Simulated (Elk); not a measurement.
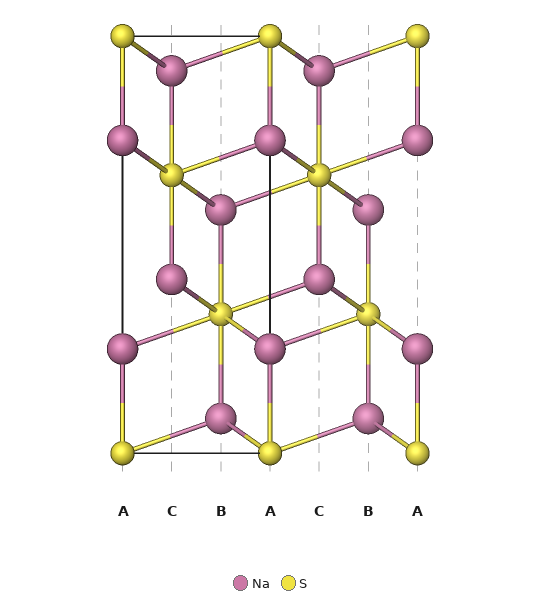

Projection along an edge of the hexagonal mesh, stacking direction [111] upwards. The dashed lines mark the three columns A (0, 0), B (1/3, 2/3) and C (2/3, 1/3). The box is the hexagonal cell of the face-centred cubic lattice. The sequence starts with the first layer at or above the cell's origin.

System Na₂S; source of the atomic positions: the input geometry of an electronic-structure calculation (not necessarily at equilibrium).

**Read off the stacking sequence over one period.**

S(A) – Na(B) – Na(A) – S(B) – Na(C) – Na(B) – S(C) – Na(A) – Na(C) (nine layers in 11.26 Å).

**How are the S layers alone stacked?**

S layers alone: ABC, the cubic close-packed type.

**Which positions between or in the S layers do the other atoms fill?**

Na: six tetrahedral sites in each hexagonal cell.

Run time: the calculation behind this (3 atoms in its input) took 43 s of wall time on one thread (processor not recorded).
